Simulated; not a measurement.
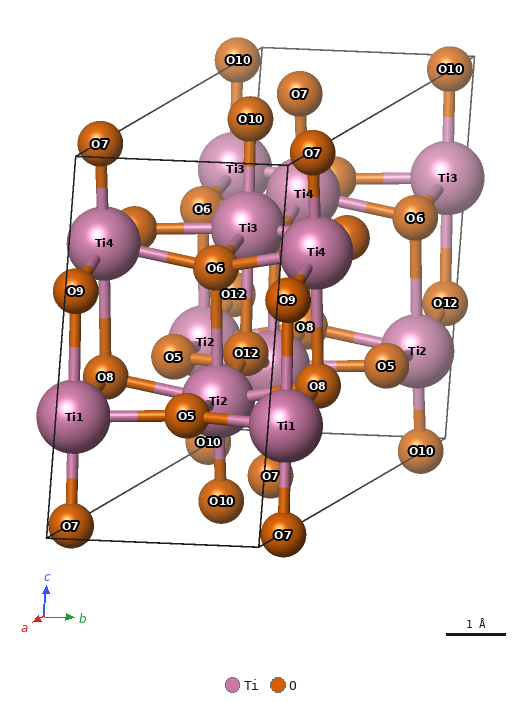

Fig. 1: The input geometry of run A (ball-and-stick view of the cell 2 times as large as that of the calculation, set on its symmetry axes, seen slightly off an axis; atoms are numbered from 1 in the order of the input).

## TiO₂: one change and its effect

System: TiO₂ (C2/m, 12 atoms in the cell).
Method of run A: Kohn-Sham DFT of a periodic cell, BLYP with D3(BJ), built-in PAW, no spin polarisation.

The structure derives from a Materials Project entry. Text and figures count atoms from 1; the logs count them from 0 in places.

Input, run A:
```yaml
crystal:
  lattice:
    - [6.1535771931, -1.8834685, 0.0]
    - [6.1535771931, 1.8834685, 0.0]
    - [-1.9283261078, 0.0, 6.3289668713]
  atoms:
    - { symbol: Ti, position: [0.900071, 0.900071, 0.289602] }
    - { symbol: Ti, position: [0.195286, 0.195286, 0.283762] }
    - { symbol: Ti, position: [0.099929, 0.099929, 0.710398] }
    - { symbol: Ti, position: [0.804714, 0.804714, 0.716238] }
    - { symbol: O, position: [0.361931, 0.361931, 0.293397] }
    - { symbol: O, position: [0.2634885, 0.2634885, 0.6525] }
    - { symbol: O, position: [0.8671885, 0.8671885, 0.995291] }
    - { symbol: O, position: [0.7365115, 0.7365115, 0.3475] }
    - { symbol: O, position: [0.9416475, 0.9416475, 0.630021] }
    - { symbol: O, position: [0.1328115, 0.1328115, 0.004709] }
    - { symbol: O, position: [0.638069, 0.638069, 0.706603] }
    - { symbol: O, position: [0.0583525, 0.0583525, 0.369979] }
hamiltonian:
  xc: blyp
  pseudopotentials: { kind: paw }
  dispersion: d3bj
kpoints:
  mp_grid: { grid: [8, 8, 4] }
scf:
  occupations: { method: fermi_dirac, width: 0.05 }
output:
  forces: true
  stress: true
  write_density: true
  write_potential: true
  elf: true
  volumetric_format: npy
relax:
  f_tol: 0.01
  max_steps: 40
  cell: { stress_tol: 0.05 }
```

Command:
```bash
dft run input.yaml --threads 4 --pin off --max-ram 11264MiB --backend cpu --events-out ev --progress --plain --runs-dir out
```

Hardware: 4 threads of Intel Xeon @ 2.50GHz (Skylake/Cascade Lake), 189 GiB of memory available, shared host.

Output, shortened to warnings, some set-up lines, iterations and results (run A):
```
Basis set: ecut = 420 eV, 2869 PW (Γ), exchange–correlation on 90×90×90 points (8 copies of the dense FFT grid, shifted against one another)
Symmetry: 4 space group operations
k-points: 78 of 256
Initial density: superposition of atomic densities (neutral atoms: chi_scale 0, normalization atom), corrected by the library's trained network
[...]
SCF iter   1: F=—  HF=-14602.601228 eV  |F-HF|=—  |Δ(HF+E_count)|=         —  Δρ=1.70e-2  dr2=2.67e-1  ethr=1.77e-3  ⟨swp⟩=5.0  Hψ=17813  notcnv=0
SCF iter   2: F=—  HF=-14602.547344 eV  |F-HF|=—  |Δ(HF+E_count)|=   5.39e-2  Δρ=7.29e-3  dr2=8.45e-2  ethr=2.78e-4  ⟨swp⟩=2.0  Hψ=8396  notcnv=0  defer=418
SCF iter   3: F=—  HF=-14602.533890 eV  |F-HF|=—  |Δ(HF+E_count)|=   1.35e-2  Δρ=2.78e-3  dr2=6.76e-3  ethr=8.80e-5  ⟨swp⟩=2.0  Hψ=6652  notcnv=0  defer=418
SCF iter   4: F=—  HF=-14602.532911 eV  |F-HF|=—  |Δ(HF+E_count)|=   9.79e-4  Δρ=9.29e-4  dr2=1.07e-3  ethr=7.04e-6  ⟨swp⟩=2.0  Hψ=6356  notcnv=0  defer=418
SCF iter   5: F=—  HF=-14602.532954 eV  |F-HF|=—  |Δ(HF+E_count)|=   4.27e-5  Δρ=3.98e-4  dr2=2.30e-4  ethr=1.12e-6  ⟨swp⟩=2.0  Hψ=6140  notcnv=0  defer=418
[... 81 lines ...]
SCF iter   5: F=—  HF=-14602.571091 eV  |F-HF|=—  |Δ(HF+E_count)|=   8.26e-8  Δρ=1.05e-6  dr2=1.44e-9  ethr=4.87e-12  ⟨swp⟩=2.0  Hψ=6471  notcnv=0
SCF iter   6: F=—  HF=-14602.571091 eV  |F-HF|=—  |Δ(HF+E_count)|=   1.32e-9  Δρ=5.51e-7  dr2=2.97e-10  ethr=1.50e-12  ⟨swp⟩=2.0  Hψ=6566  notcnv=0
SCF iter   7: F=-14602.571091 eV  HF=-14602.571091 eV  |F-HF|=1.55e-10  |Δ(HF+E_count)|=   3.43e-9  Δρ=2.60e-7  dr2=4.35e-11  ethr=1.00e-12  ⟨swp⟩=6.7  Hψ=21121  notcnv=0
SCF 10 converged in 7 iterations: F = -14602.571091 eV  dr2 = 4.35e-11
relax step  10: F+E_penalty+E_count = -14602.57109124 eV  Δ(F+E_penalty+E_count) = +5.174e-4 eV  max|allowed force component| = 1.370e-3 eV/Å  Δτ_max = 0.0000 Å  P = -0.007 …
basis re-selected at this cell: Δ(F+E_penalty+E_count) = +5.174e-4 eV, ΔP = -0.003 GPa vs the last step (what re-selecting the basis moved, of the pressure what is left beyond the Pulay correction that the steps carried, after the strain that the cell walked since its last selection, with what the …
SCF converged after 7 iterations
Free energy (F): -14602.571091 eV
Harris-Foulkes:  -14602.571091 eV  (|F-HF|=1.55e-10)
Internal energy: -14602.571091 eV  (E = F + TS)
E sigma→0 (E₀):  -14602.571091 eV
Fermi energy:    8.082364 eV
--- Per-component energies (eV) ---
  E_band       = -948.442147
  E_kinetic    = 2495.352158
  E_local      = -7863.696288  (includes V_loc(G=0)·N_el)
  E_nonlocal   = 401.071250
  E_hartree    = 3101.880605
  E_xc         = -972.503274
  E_vxc        = -1228.715733  (∫ρ·V_xc dr)
  E_paw        = -5501.644684  (= ΣΔE_a)
  E_vpaw       = -956.235032  (= ΣTr[D̂ρ^β])
  E_aug_tail   = 0.020472  (compensation charges beyond the density's cutoff)
  E_ewald      = -6257.562824
  E_disp       = -5.578280  (pairwise vdW)
  E_core_change = 0.089772  (= ΣΔE_core)
  E_smearing   = -0.000000  (= −TS)
  E_closure    = 0.000000  (closes the sum)
  Σ components = -14602.571091   (vs F -14602.571091, Δ=0.00e0)
--- Forces (eV/Å), atoms counted from 1 ---
  atom   1  Ti    -0.00027360     0.00000000     0.00136878
  atom   2  Ti    -0.00064951    -0.00000000     0.00137005
  atom   3  Ti     0.00027360    -0.00000000    -0.00136878
  atom   4  Ti     0.00064951     0.00000000    -0.00137005
  atom   5  O     -0.00022533    -0.00000000    -0.00014052
  atom   6  O      0.00018068    -0.00000000     0.00029164
  atom   7  O      0.00010864    -0.00000000     0.00005610
  atom   8  O     -0.00018068     0.00000000    -0.00029164
  atom   9  O     -0.00123375     0.00000000     0.00057855
  atom  10  O     -0.00010864     0.00000000    -0.00005610
  atom  11  O      0.00022533     0.00000000     0.00014052
  atom  12  O      0.00123375    -0.00000000    -0.00057855
  max |Σ_I F_I| component: 2.17e-19 eV/Å
--- Stress (GPa, compression-positive) ---
       -0.007680       0.000000      -0.003085
        0.000000      -0.013623       0.000000
       -0.003085       0.000000       0.001276
  P = ⅓ Tr σ = -0.0067 GPa (-0.067 kbar)
--- Relaxed structure (8 steps of the walk, 8 accepted, 2 SCFs on fresh bases) ---
[...]
```

The input of run B differs as follows (lines with − go, lines with + come):
```diff
-  dispersion: d3bj
```

What does this change do to the results?

The total energies belong to different models, so their difference says nothing on which is more stable or more accurate. The gap on the mesh goes from 2.80 to 2.69 eV. The volume per atom goes from 12.02 to 12.46 Å³. The SCF takes 77 iterations over all geometry steps against 71.

Output, shortened to warnings, some set-up lines, iterations and results (run B):
```
Basis set: ecut = 420 eV, 2869 PW (Γ), exchange–correlation on 90×90×90 points (8 copies of the dense FFT grid, shifted against one another)
Symmetry: 4 space group operations
k-points: 78 of 256
Initial density: superposition of atomic densities (neutral atoms: chi_scale 0, normalization atom), corrected by the library's trained network
[...]
SCF iter   1: F=—  HF=-14597.126024 eV  |F-HF|=—  |Δ(HF+E_count)|=         —  Δρ=1.70e-2  dr2=2.67e-1  ethr=1.77e-3  ⟨swp⟩=5.0  Hψ=17813  notcnv=0
SCF iter   2: F=—  HF=-14597.072140 eV  |F-HF|=—  |Δ(HF+E_count)|=   5.39e-2  Δρ=7.29e-3  dr2=8.45e-2  ethr=2.78e-4  ⟨swp⟩=2.0  Hψ=8396  notcnv=0  defer=418
SCF iter   3: F=—  HF=-14597.058686 eV  |F-HF|=—  |Δ(HF+E_count)|=   1.35e-2  Δρ=2.78e-3  dr2=6.76e-3  ethr=8.80e-5  ⟨swp⟩=2.0  Hψ=6652  notcnv=0  defer=418
SCF iter   4: F=—  HF=-14597.057708 eV  |F-HF|=—  |Δ(HF+E_count)|=   9.79e-4  Δρ=9.29e-4  dr2=1.07e-3  ethr=7.04e-6  ⟨swp⟩=2.0  Hψ=6356  notcnv=0  defer=418
SCF iter   5: F=—  HF=-14597.057750 eV  |F-HF|=—  |Δ(HF+E_count)|=   4.27e-5  Δρ=3.98e-4  dr2=2.30e-4  ethr=1.12e-6  ⟨swp⟩=2.0  Hψ=6140  notcnv=0  defer=418
[... 87 lines ...]
SCF iter   5: F=—  HF=-14597.097425 eV  |F-HF|=—  |Δ(HF+E_count)|=   7.45e-7  Δρ=2.36e-6  dr2=7.75e-9  ethr=1.25e-11  ⟨swp⟩=2.0  Hψ=6648  notcnv=0
SCF iter   6: F=—  HF=-14597.097425 eV  |F-HF|=—  |Δ(HF+E_count)|=   3.73e-8  Δρ=1.51e-6  dr2=1.99e-9  ethr=8.07e-12  ⟨swp⟩=2.0  Hψ=6473  notcnv=0
SCF iter   7: F=-14597.097425 eV  HF=-14597.097425 eV  |F-HF|=5.89e-10  |Δ(HF+E_count)|=   9.07e-8  Δρ=2.92e-7  dr2=9.67e-11  ethr=1.00e-12  ⟨swp⟩=5.4  Hψ=24562  notcnv=0
SCF 10 converged in 7 iterations: F = -14597.097425 eV  dr2 = 9.67e-11
relax step  10: F+E_penalty+E_count = -14597.09742521 eV  Δ(F+E_penalty+E_count) = -7.119e-4 eV  max|allowed force component| = 5.171e-3 eV/Å  Δτ_max = 0.0000 Å  P = +0.008 …
basis re-selected at this cell: Δ(F+E_penalty+E_count) = -7.119e-4 eV, ΔP = +0.004 GPa vs the last step (what re-selecting the basis moved, of the pressure what is left beyond the Pulay correction that the steps carried, after the strain that the cell walked since its last selection, with what the …
SCF converged after 7 iterations
Free energy (F): -14597.097425 eV
Harris-Foulkes:  -14597.097425 eV  (|F-HF|=5.89e-10)
Internal energy: -14597.097425 eV  (E = F + TS)
E sigma→0 (E₀):  -14597.097425 eV
Fermi energy:    7.580787 eV
--- Per-component energies (eV) ---
  E_band       = -990.575073
  E_kinetic    = 2485.503171
  E_local      = -7969.648200  (includes V_loc(G=0)·N_el)
  E_nonlocal   = 400.476953
  E_hartree    = 3136.462365
  E_xc         = -970.316320
  E_vxc        = -1225.707875  (∫ρ·V_xc dr)
  E_paw        = -5499.995038  (= ΣΔE_a)
  E_vpaw       = -954.144569  (= ΣTr[D̂ρ^β])
  E_aug_tail   = 0.020559  (compensation charges beyond the density's cutoff)
  E_ewald      = -6179.690687
  E_core_change = 0.089772  (= ΣΔE_core)
  E_smearing   = -0.000000  (= −TS)
  E_closure    = -0.000000  (closes the sum)
  Σ components = -14597.097425   (vs F -14597.097425, Δ=0.00e0)
--- Forces (eV/Å), atoms counted from 1 ---
  atom   1  Ti     0.00072563     0.00000000    -0.00343115
  atom   2  Ti    -0.00280165     0.00000000    -0.00517074
  atom   3  Ti    -0.00072563     0.00000000     0.00343115
  atom   4  Ti     0.00280165     0.00000000     0.00517074
  atom   5  O      0.00117587     0.00000000     0.00103712
  atom   6  O     -0.00029118     0.00000000    -0.00037238
  atom   7  O     -0.00118610     0.00000000    -0.00168077
  atom   8  O      0.00029118     0.00000000     0.00037238
  atom   9  O     -0.00138623     0.00000000     0.00020113
  atom  10  O      0.00118610     0.00000000     0.00168077
  atom  11  O     -0.00117587     0.00000000    -0.00103712
  atom  12  O      0.00138623     0.00000000    -0.00020113
  max |Σ_I F_I| component: 2.71e-19 eV/Å
--- Stress (GPa, compression-positive) ---
        0.012760       0.000000       0.000111
        0.000000       0.021864       0.000000
        0.000111       0.000000      -0.010118
  P = ⅓ Tr σ = 0.0082 GPa (0.082 kbar)
--- Relaxed structure (8 steps of the walk, 7 accepted, 2 SCFs on fresh bases) ---
[...]
```

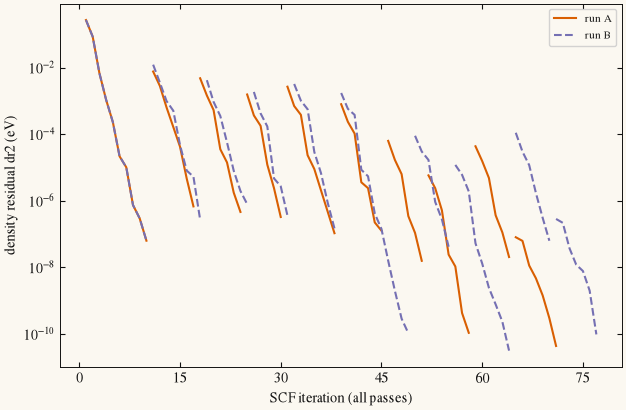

Fig. 2: Convergence of the two runs: density residual dr2 against the SCF iteration. A break in a curve parts two SCF passes. Run A takes 71 iterations in all, and run B takes 77.

The two runs side by side:

| quantity | run A | run B |
| --- | --- | --- |
| outcome | converged | converged |
| free energy per atom (eV) | −1216.8809 | −1216.4248 |
| gap on the mesh (eV) | 2.80 | 2.69 |
| pressure (GPa) | −0.01 | 0.01 |
| volume per atom (Å³) | 12.02 | 12.46 |
| largest force (eV/Å) | 0.002 | 0.006 |
| SCF iterations | 71 | 77 |
| irreducible k-points | 78 | 78 |
| wall time (shared host) | 5.6 min | 5.9 min |

For both runs: Points of doubt noted for this run: forces on files of another functional.
